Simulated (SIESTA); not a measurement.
**Energy of Ge along an even scaling of the cell**

System: Ge (P6₃/mmc, 4 atoms in the cell).
Method: Kohn-Sham DFT of a periodic cell, LDA, PseudoDojo 0.4 standard, converted to PSML, no spin polarisation (SIESTA 5.4.2).

The 7 runs differ only in the geometry, by an even scaling of the cell at fixed fractional positions. The structure derives from a Materials Project entry.

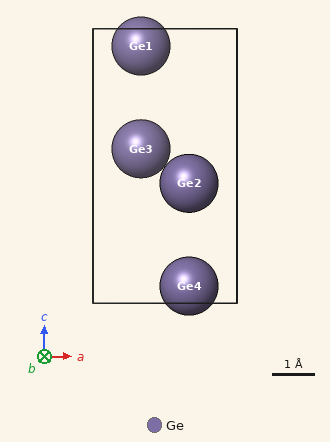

Figure 1. The structure of run 4 (spheres-only view of the cell of the calculation, along the b axis; atoms are numbered from 1 in the order of the input).

**Input of run 4**
```
SystemName                      Ge
SystemLabel                     Ge
NumberOfSpecies                 1
NumberOfAtoms                   4
%block ChemicalSpeciesLabel
  1  32 Ge
%endblock ChemicalSpeciesLabel

LatticeConstant                 1.0 Ang
%block LatticeVectors
     3.9975858431     0.0000000000     0.0000000000
    -1.9987929216     3.4620108940     0.0000000000
     0.0000000000     0.0000000000     6.5993779500
%endblock LatticeVectors
AtomicCoordinatesFormat         Fractional
%block AtomicCoordinatesAndAtomicSpecies
     0.3333333333     0.6666666667     0.9370987500  1  Ge
     0.6666666667     0.3333333333     0.4370987500  1  Ge
     0.3333333333     0.6666666667     0.5629012500  1  Ge
     0.6666666667     0.3333333333     0.0629012500  1  Ge
%endblock AtomicCoordinatesAndAtomicSpecies

%block kgrid.MonkhorstPack
    8   0   0  0.0
    0   8   0  0.0
    0   0   4  0.0
%endblock kgrid.MonkhorstPack
XC.Functional                   LDA
XC.Authors                      PW92
PAO.BasisSize                   DZP
PAO.EnergyShift                 0.003 Ry
Mesh.Cutoff                     800 Ry
OccupationFunction              FD
ElectronicTemperature           0.05 eV
MaxSCFIterations                120
SCF.MustConverge                false
SCF.Mixer.Method                Pulay
SCF.Mixer.Weight                0.25
SCF.Mixer.History               8
SCF.DM.Tolerance                5.0e-05
SCF.H.Tolerance                 1.0e-03 eV
WriteForces                     true
Charge.Mulliken                 end
BandLinesScale                  ReciprocalLatticeVectors
%block BandLines
    1    0.000000   0.000000   0.000000  \Gamma
   11    0.500000   0.000000   0.000000  M
    7    0.333333   0.333333   0.000000  K
   13    0.000000   0.000000   0.000000  \Gamma
    6    0.000000   0.000000   0.500000  A
   11    0.500000   0.000000   0.500000  L
    7    0.333333   0.333333   0.500000  H
   13    0.000000   0.000000   0.500000  A
    1    0.500000   0.000000   0.500000  L
    6    0.500000   0.000000   0.000000  M
    1    0.333333   0.333333   0.000000  K
    6    0.333333   0.333333   0.500000  H
%endblock BandLines
%block PAO.Basis
  Ge 4
  n=4 0 2
    5.960 0.000
  n=4 1 2
    8.098 0.000
  n=3 2 2
    3.189 0.000
  n=4 2 1
    8.098
%endblock PAO.Basis
```

Command:
```bash
siesta < Ge.fdf > Ge.out 2>&1
```

Run 5 has the same physical settings and fractional positions; its lattice vectors (Å) are:
```
   4.024061    0.000000    0.000000
  -2.012030    3.484939    0.000000
   0.000000    0.000000    6.643084
```

**Results, with one run withheld**

```tsv
run	volume per atom (Å³)	free energy per atom, from the lowest run given (meV)	pressure (GPa)	gap on the mesh (eV)
1	21.463	11.71	3.79	0.00
2	21.920	3.51	2.01	0.00
3	22.377	0.00	0.50	0.07
4	22.833	0.57	−0.87	0.17
5	23.290	?	?	?
6	23.747	12.45	−3.25	0.05
7	24.203	23.09	−4.20	0.00
```

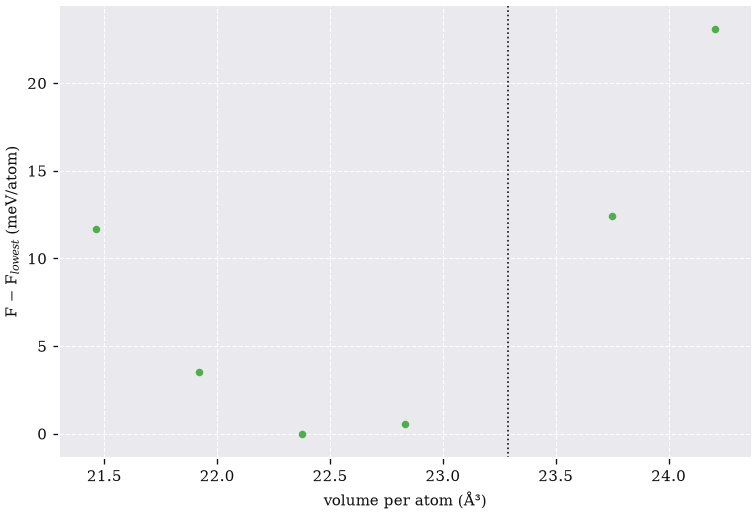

Figure 2. Free energy per atom of the runs given; the dotted line marks run 5.

Fit the runs given and predict run 5.

A cubic polynomial in V^(−2/3) (the Birch–Murnaghan form), fitted to the 6 runs given, misses them by at most 0.03 meV per atom. With x = V^(−2/3) − 0.12465 Å⁻², it reads F = 0.063524 − 949.46 x + 6.9155e+05 x² + 7.2861e+05 x³ (meV per atom). At run 5 it gives 4.84 meV per atom, and the run itself gives 4.83. The slope of the fit gives a pressure −dF/dV of −2.11 GPa there, and the run prints −2.12 GPa. The fit has its minimum at 22.537 Å³ per atom, where V d²F/dV² gives 68.8 GPa. Cell shape and fractional positions are held, so this is the stiffness under even scaling; the relaxed bulk modulus wasn't computed. The gap on the mesh lies between 0.00 eV (run 1) and 0.17 eV (run 4); run 5 has 0.11 eV. These are gaps of this functional on this mesh, which can miss the band edges; they aren't the measured gap.

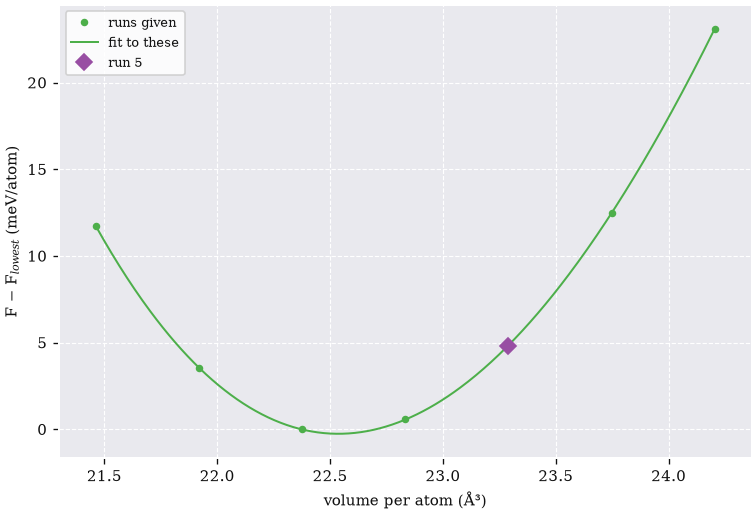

Figure 3. The fit and the withheld run.

**Some lines of the output (run 5)**
```
[...]
outcell: Cell volume (Ang**3)        :     93.1600
stepf: Fermi-Dirac step function
siesta: Etot    =     -9710.986804
siesta: FreeEng =     -9710.988086
        iscf     Eharris(eV)        E_KS(eV)     FreeEng(eV)     dDmax    Ef(eV) dHmax(eV)
siesta: E_KS(eV) =            -9711.0540
siesta: E_KS - E_eggbox =     -9711.0540
siesta: Etot    =     -9711.054041
siesta: FreeEng =     -9711.055612
siesta:         Fermi =      -4.842023
siesta: Cell volume =         93.159983 Ang**3
    Orbital volume contribution        =           4.768802 eV
```

Notes: Points of doubt noted for this run: mulliken charges of long orbitals. With a small basis of atomic orbitals these values can differ much from converged plane-wave results.

Wall time of the runs with 4 atoms in the input: LDA band structure, 1.7 min; LDA single point (6 runs), 97 s to 1.9 min each. They ran on one thread of Arm Neoverse V1. This isn't a like-for-like benchmark. The hosts were shared with other jobs, which can slow a run.
